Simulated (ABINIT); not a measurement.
Geometry relaxation, with input and output: HfN (part 2 of 2)

The same run, continued: HfN (Fm-3m, 2 atoms in the cell); Kohn-Sham DFT of a periodic cell, PBE, JTH PAW PBE v2.0, no spin polarisation (ABINIT 10.8.3); cutoff 707.5 eV, 10×10×10 k-mesh, fermi-dirac of 0.05 eV. The structure derives from an entry of the Crystallography Open Database.

Geometry of the input (Å; fractional positions):
```
0.0000  2.2560  2.2560
2.2560  0.0000  2.2560
2.2560  2.2560  0.0000
Hf 0.0000  0.0000  0.0000
N  0.5000  0.5000  0.5000
```

### Output, continued
```
--- !ResultsGS
iteration_state: {dtset: 1, itime: 2, icycle: 1, }
comment   : Summary of ground state results
lattice_vectors:
- [  0.0000000,   4.1979798,   4.1979798, ]
- [  4.1979798,   0.0000000,   4.1979798, ]
- [  4.1979798,   4.1979798,   0.0000000, ]
lattice_lengths: [   5.93684,    5.93684,    5.93684, ]
lattice_angles: [ 60.000,  60.000,  60.000, ] # degrees, (23, 13, 12)
lattice_volume:   1.4796229E+02
convergence: {deltae:  3.112E-12, res2:  9.735E-11, residm:  8.406E-06, diffor: null, }
etotal    :  -6.01884309E+01
entropy   :   0.00000000E+00
fermie    :   9.70759830E-02
cartesian_stress_tensor: # hartree/bohr^3
- [ -6.73709080E-04,   0.00000000E+00,   0.00000000E+00, ]
- [  0.00000000E+00,  -6.73709080E-04,   0.00000000E+00, ]
- [  0.00000000E+00,   0.00000000E+00,  -6.73709080E-04, ]
pressure_GPa:   1.9821E+01
xred      :
- [  0.0000E+00,   0.0000E+00,   0.0000E+00, Hf]
- [  5.0000E-01,   5.0000E-01,   5.0000E-01,  N]
cartesian_forces: # hartree/bohr
- [ -0.00000000E+00,  -0.00000000E+00,  -0.00000000E+00, ]
- [ -0.00000000E+00,  -0.00000000E+00,  -0.00000000E+00, ]
force_length_stats: {min:   0.00000000E+00, max:   0.00000000E+00, mean:   0.00000000E+00, }
...

 Integrated electronic density in atomic spheres:
 ------------------------------------------------
 Atom  Sphere_radius  Integrated_density
    1        2.41119          9.77835570
    2        1.20497          2.58870953

---OUTPUT-----------------------------------------------------------------------

 Cartesian coordinates (xcart) [bohr]
  0.00000000000000E+00  0.00000000000000E+00  0.00000000000000E+00
  4.19797981458558E+00  4.19797981458558E+00  4.19797981458559E+00
 Reduced coordinates (xred)
  0.00000000000000E+00  0.00000000000000E+00  0.00000000000000E+00
  5.00000000000000E-01  5.00000000000000E-01  5.00000000000000E-01
 Cartesian forces (fcart) [Ha/bohr]; max,rms= 0.00000E+00 0.00000E+00 (free atoms)
 -0.00000000000000E+00 -0.00000000000000E+00 -0.00000000000000E+00
 -0.00000000000000E+00 -0.00000000000000E+00 -0.00000000000000E+00
 Gradient of E wrt nuclear positions in reduced coordinates (gred)
  0.00000000000000E+00  0.00000000000000E+00  0.00000000000000E+00
  0.00000000000000E+00  0.00000000000000E+00  0.00000000000000E+00
 Scale of Primitive Cell (acell) [bohr]
  5.93683998835543E+00  5.93683998835543E+00  5.93683998835543E+00
 Real space primitive translations (rprimd) [bohr]
  0.00000000000000E+00  4.19797981458558E+00  4.19797981458558E+00
  4.19797981458558E+00  0.00000000000000E+00  4.19797981458558E+00
  4.19797981458558E+00  4.19797981458558E+00  0.00000000000000E+00
 Unitary Cell Volume (ucvol) [Bohr^3]=  1.47962286404206E+02
 Angles (23,13,12)= [degrees]
  6.00000000000000E+01  6.00000000000000E+01  6.00000000000000E+01
 Lengths [Bohr]
  5.93683998835543E+00  5.93683998835543E+00  5.93683998835543E+00
 Stress tensor in cartesian coordinates (strten) [Ha/bohr^3]
 -6.73709079666435E-04  0.00000000000000E+00  0.00000000000000E+00
  0.00000000000000E+00 -6.73709079666421E-04  0.00000000000000E+00
  0.00000000000000E+00  0.00000000000000E+00 -6.73709079666407E-04
 Total energy (etotal) [Ha]= -6.01884308519592E+01

 Difference of energy with previous step (new-old):
           Absolute (Ha)= 2.88222E-03
           Relative     = 4.78855E-05

--- Iteration: ( 3/60) Internal Cycle: (1/1)
--------------------------------------------------------------------------------

---SELF-CONSISTENT-FIELD CONVERGENCE--------------------------------------------

--- !BeginCycle
iteration_state: {dtset: 1, itime: 3, icycle: 1, }
solver: {iscf: 17, nstep: 100, nline: 4, wfoptalg: 10, }
tolerances: {tolvrs: 1.00E-09, }
...

     iter   Etot(hartree)      deltaE(h)  residm     nres2
 ETOT  1  -60.188377117157    -6.019E+01 1.154E-04 6.327E-04
 ETOT  2  -60.188377237908    -1.208E-07 4.442E-06 1.234E-04
 ETOT  3  -60.188377150605     8.730E-08 1.867E-06 3.007E-05
 ETOT  4  -60.188377132836     1.777E-08 3.345E-06 7.587E-07
 ETOT  5  -60.188377133721    -8.854E-10 1.393E-06 8.764E-08
 ETOT  6  -60.188377133830    -1.087E-10 2.534E-06 5.467E-09
 ETOT  7  -60.188377133835    -5.123E-12 1.098E-06 9.053E-10

 At SCF step    7       nres2   =  9.05E-10 < tolvrs=  1.00E-09 =>converged.

 Cartesian components of stress tensor (hartree/bohr^3)
  sigma(1 1)= -6.80129493E-04  sigma(3 2)=  0.00000000E+00
  sigma(2 2)= -6.80129493E-04  sigma(3 1)=  0.00000000E+00
  sigma(3 3)= -6.80129493E-04  sigma(2 1)=  0.00000000E+00

--- !ResultsGS
iteration_state: {dtset: 1, itime: 3, icycle: 1, }
comment   : Summary of ground state results
lattice_vectors:
- [  0.0000000,   4.1972292,   4.1972292, ]
- [  4.1972292,   0.0000000,   4.1972292, ]
- [  4.1972292,   4.1972292,   0.0000000, ]
lattice_lengths: [   5.93578,    5.93578,    5.93578, ]
lattice_angles: [ 60.000,  60.000,  60.000, ] # degrees, (23, 13, 12)
lattice_volume:   1.4788293E+02
convergence: {deltae: -5.123E-12, res2:  9.053E-10, residm:  1.098E-06, diffor: null, }
etotal    :  -6.01883771E+01
entropy   :   0.00000000E+00
fermie    :   9.71340099E-02
cartesian_stress_tensor: # hartree/bohr^3
- [ -6.80129493E-04,   0.00000000E+00,   0.00000000E+00, ]
- [  0.00000000E+00,  -6.80129493E-04,   0.00000000E+00, ]
- [  0.00000000E+00,   0.00000000E+00,  -6.80129493E-04, ]
pressure_GPa:   2.0010E+01
xred      :
- [  0.0000E+00,   0.0000E+00,   0.0000E+00, Hf]
- [  5.0000E-01,   5.0000E-01,   5.0000E-01,  N]
cartesian_forces: # hartree/bohr
- [ -0.00000000E+00,  -0.00000000E+00,  -0.00000000E+00, ]
- [ -0.00000000E+00,  -0.00000000E+00,  -0.00000000E+00, ]
force_length_stats: {min:   0.00000000E+00, max:   0.00000000E+00, mean:   0.00000000E+00, }
...

 Integrated electronic density in atomic spheres:
 ------------------------------------------------
 Atom  Sphere_radius  Integrated_density
    1        2.41119          9.77811410
    2        1.20497          2.58813377

---OUTPUT-----------------------------------------------------------------------

 Cartesian coordinates (xcart) [bohr]
  0.00000000000000E+00  0.00000000000000E+00  0.00000000000000E+00
  4.19722917334091E+00  4.19722917334091E+00  4.19722917334091E+00
 Reduced coordinates (xred)
  0.00000000000000E+00  0.00000000000000E+00  0.00000000000000E+00
  5.00000000000000E-01  5.00000000000000E-01  5.00000000000000E-01
 Cartesian forces (fcart) [Ha/bohr]; max,rms= 0.00000E+00 0.00000E+00 (free atoms)
 -0.00000000000000E+00 -0.00000000000000E+00 -0.00000000000000E+00
 -0.00000000000000E+00 -0.00000000000000E+00 -0.00000000000000E+00
 Gradient of E wrt nuclear positions in reduced coordinates (gred)
  0.00000000000000E+00  0.00000000000000E+00  0.00000000000000E+00
  0.00000000000000E+00  0.00000000000000E+00  0.00000000000000E+00
 Scale of Primitive Cell (acell) [bohr]
  5.93577842132673E+00  5.93577842132673E+00  5.93577842132673E+00
 Real space primitive translations (rprimd) [bohr]
  0.00000000000000E+00  4.19722917334091E+00  4.19722917334091E+00
  4.19722917334091E+00  0.00000000000000E+00  4.19722917334091E+00
  4.19722917334091E+00  4.19722917334091E+00  0.00000000000000E+00
 Unitary Cell Volume (ucvol) [Bohr^3]=  1.47882929136361E+02
 Angles (23,13,12)= [degrees]
  6.00000000000000E+01  6.00000000000000E+01  6.00000000000000E+01
 Lengths [Bohr]
  5.93577842132673E+00  5.93577842132673E+00  5.93577842132673E+00
 Stress tensor in cartesian coordinates (strten) [Ha/bohr^3]
 -6.80129493460579E-04  0.00000000000000E+00  0.00000000000000E+00
  0.00000000000000E+00 -6.80129493460579E-04  0.00000000000000E+00
  0.00000000000000E+00  0.00000000000000E+00 -6.80129493460566E-04
 Total energy (etotal) [Ha]= -6.01883771338353E+01

 Difference of energy with previous step (new-old):
           Absolute (Ha)= 5.37181E-05
           Relative     = 8.92500E-07

 At Broyd/MD step   3, gradients are converged :
  max grad (force/stress) = 3.4329E-05 < tolmxf= 5.0000E-05 ha/bohr (free atoms)

================================================================================

 ----iterations are completed or convergence reached----

 Mean square residual over all n,k,spin=   38.393E-10; max=  10.983E-07
 reduced coordinates (array xred) for    2 atoms
       0.000000000000      0.000000000000      0.000000000000
       0.500000000000      0.500000000000      0.500000000000
 rms dE/dt=  0.0000E+00; max dE/dt=  0.0000E+00; dE/dt below (all hartree)
    1       0.000000000000      0.000000000000      0.000000000000
    2       0.000000000000      0.000000000000      0.000000000000

 cartesian coordinates (angstrom) at end:
    1      0.00000000000000     0.00000000000000     0.00000000000000
    2      2.22107802596244     2.22107802596244     2.22107802596244

 cartesian forces (hartree/bohr) at end:
    1     -0.00000000000000    -0.00000000000000    -0.00000000000000
    2     -0.00000000000000    -0.00000000000000    -0.00000000000000
 frms,max,avg= 0.0000000E+00 0.0000000E+00   0.000E+00  0.000E+00  0.000E+00 h/b

 cartesian forces (eV/Angstrom) at end:
    1     -0.00000000000000    -0.00000000000000    -0.00000000000000
    2     -0.00000000000000    -0.00000000000000    -0.00000000000000
 frms,max,avg= 0.0000000E+00 0.0000000E+00   0.000E+00  0.000E+00  0.000E+00 e/A
 length scales=  5.935778421327  5.935778421327  5.935778421327 bohr
              =  3.141078667405  3.141078667405  3.141078667405 angstroms
 Fermi (or HOMO) energy (eV) =   2.64315   Average Vxc (eV)= -13.13521
 Eigenvalues (   eV  ) for nkpt=  47  k points:
 kpt#   1, nband= 13, wtk=  0.00100, kpt=  0.0000  0.0000  0.0000 (reduced coord)
 -59.95909  -28.32673  -28.32673  -28.32673  -15.20873   -0.49152   -0.49152   -0.49152
   2.22331    2.22331    2.22331    4.69922    4.88503
 prteigrs : prtvol=0 or 1, do not print more k-points.

--- !EnergyTerms
iteration_state     : {dtset: 1, itime: 3, icycle: 1, }
comment             : Components of total free energy in Hartree
kinetic             :  1.15169454786739E+01
hartree             :  5.81479391083434E+00
xc                  : -1.18580601124058E+01
Ewald energy        : -5.39409214571240E+01
psp_core            :  1.10267867087978E+01
local_psp           : -3.87306934802347E+00
PAW spherical_terms : -1.88746264004735E+01
internal            : -6.01881512197209E+01
'-kT*entropy'       : -2.29757962638597E-04
total_energy        : -6.01883809776835E+01
total_energy_eV     : -1.63780928230400E+03
...

--- !EnergyTermsDC
iteration_state     : {dtset: 1, itime: 3, icycle: 1, }
comment             : '"Double-counting" decomposition of free energy'
band_energy         : -1.24188440589297E+01
Ewald energy        : -5.39409214571240E+01
psp_core            :  1.10267867087978E+01
xc_dc               : -1.03912880203925E+01
PAW spherical_terms :  5.53611945177569E+00
internal            : -6.01881473758726E+01
'-kT*entropy'       : -2.29757962638597E-04
total_energy_dc     : -6.01883771338353E+01
total_energy_dc_eV  : -1.63780917770756E+03
...

--- !EnergyTermsWithPAWCore
iteration_state     : {dtset: 1, itime: 3, icycle: 1, }
comment             : 'Components of total free energy, including PAW core contributions'
Total energy        : -1.51333700667934E+04
Total energy DC     : -1.51333700629496E+04
Total energy (eV)   : -4.11799978090883E+05
Total energy DC (eV): -4.11799977986287E+05
...

 Cartesian components of stress tensor (hartree/bohr^3)
  sigma(1 1)= -6.80129493E-04  sigma(3 2)=  0.00000000E+00
  sigma(2 2)= -6.80129493E-04  sigma(3 1)=  0.00000000E+00
  sigma(3 3)= -6.80129493E-04  sigma(2 1)=  0.00000000E+00

-Cartesian components of stress tensor (GPa)         [Pressure=  2.0010E+01 GPa]
- sigma(1 1)= -2.00101005E+01  sigma(3 2)=  0.00000000E+00
- sigma(2 2)= -2.00101005E+01  sigma(3 1)=  0.00000000E+00
- sigma(3 3)= -2.00101005E+01  sigma(2 1)=  0.00000000E+00

== END DATASET(S) ==============================================================
================================================================================

 -outvars: echo values of variables after computation  --------
            acell      5.9357784213E+00  5.9357784213E+00  5.9357784213E+00 Bohr
           etotal     -6.0188377134E+01
            fcart     -0.0000000000E+00 -0.0000000000E+00 -0.0000000000E+00
                      -0.0000000000E+00 -0.0000000000E+00 -0.0000000000E+00
            rprim      0.0000000000E+00  7.0710678119E-01  7.0710678119E-01
                       7.0710678119E-01  0.0000000000E+00  7.0710678119E-01
                       7.0710678119E-01  7.0710678119E-01  0.0000000000E+00
           strten     -6.8012949346E-04 -6.8012949346E-04 -6.8012949346E-04
                       0.0000000000E+00  0.0000000000E+00  0.0000000000E+00
           xangst      0.0000000000E+00  0.0000000000E+00  0.0000000000E+00
                       2.2210780260E+00  2.2210780260E+00  2.2210780260E+00
             xred      0.0000000000E+00  0.0000000000E+00  0.0000000000E+00
                       5.0000000000E-01  5.0000000000E-01  5.0000000000E-01
 Calculation completed.
```

### Trajectory as extended XYZ (Å, eV, eV/Å), 3 frames, from step=0 to step=2
```
2
Lattice="0.0000 2.2560 2.2560 2.2560 0.0000 2.2560 2.2560 2.2560 0.0000" Properties=species:S:1:pos:R:3:forces:R:3 step=0 energy=-1637.88907
Hf    0.0000    0.0000    0.0000    0.0000   0.0000   0.0000
N     2.2560    2.2560    2.2560    0.0000   0.0000   0.0000
2
Lattice="0.0000 2.2215 2.2215 2.2215 0.0000 2.2215 2.2215 2.2215 0.0000" Properties=species:S:1:pos:R:3:forces:R:3 step=1 energy=-1637.81064
Hf    0.0000    0.0000    0.0000    0.0000   0.0000   0.0000
N     2.2215    2.2215    2.2215    0.0000   0.0000   0.0000
2
Lattice="0.0000 2.2211 2.2211 2.2211 0.0000 2.2211 2.2211 2.2211 0.0000" Properties=species:S:1:pos:R:3:forces:R:3 step=2 energy=-1637.80918
Hf    0.0000    0.0000    0.0000    0.0000   0.0000   0.0000
N     2.2211    2.2211    2.2211    0.0000   0.0000   0.0000
```

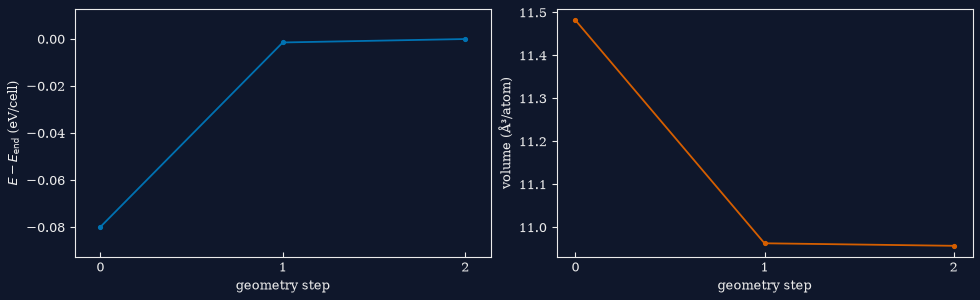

Fig. 1: Progress of the relaxation, step by step (steps are counted from 0).

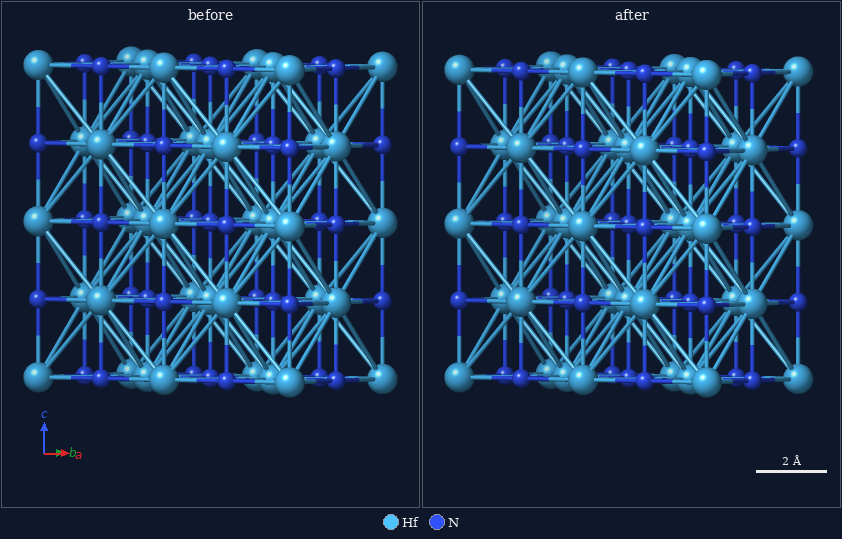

Fig. 2: Before (left) and after (right) the relaxation, at one scale (ball-and-stick view of the cell 4 times as large as that of the calculation, set on its symmetry axes, repeated 2 × 1 × 2, seen at an oblique angle). After 2 geometry steps the energy has risen by 79.9 meV per cell of the calculation. All forces vanish by symmetry, so only the cell relaxes. No atom moves by more than 0.005 Å relative to the cell. Cell: a = b = c 4.512 → 4.442 Å (−1.5 %). Volume −4.6 %. Distances before and after: Hf1–Hf1 3.190 → 3.141 Å, Hf1–N2 2.256 → 2.221 Å. The space group stays Fm-3m (No. 225). (Atoms are counted from 1 in the order of the input.)

### Results in brief

| quantity | value |
| --- | --- |
| outcome | converged |
| space group (tolerance 0.01 Å) | Fm-3m (225) |
| electrons treated | 17 |
| free energy | −1637.8092 eV |
| Fermi energy | 2.643 eV |
| gap on the k-point mesh | none (metallic) |
| pressure | 20.01 GPa |
| final volume | 21.91 Å³ |
| largest force (length of the vector) at the end | under 0.001 eV/Å |
| final cell | a = 3.141 Å, b = 3.141 Å, c = 3.141 Å, α = 60.00°, β = 60.00°, γ = 60.00° |
| hardware | 1 thread of Intel Xeon (Granite Rapids), 128 GiB of memory available, shared host |

### Remarks

Spin–orbit coupling is left out, which matters for Hf. The cell holds an odd number of electrons but the run has no spin polarisation. The cell is under a pressure of 20 GPa at this level, so it is not at its volume of zero pressure.
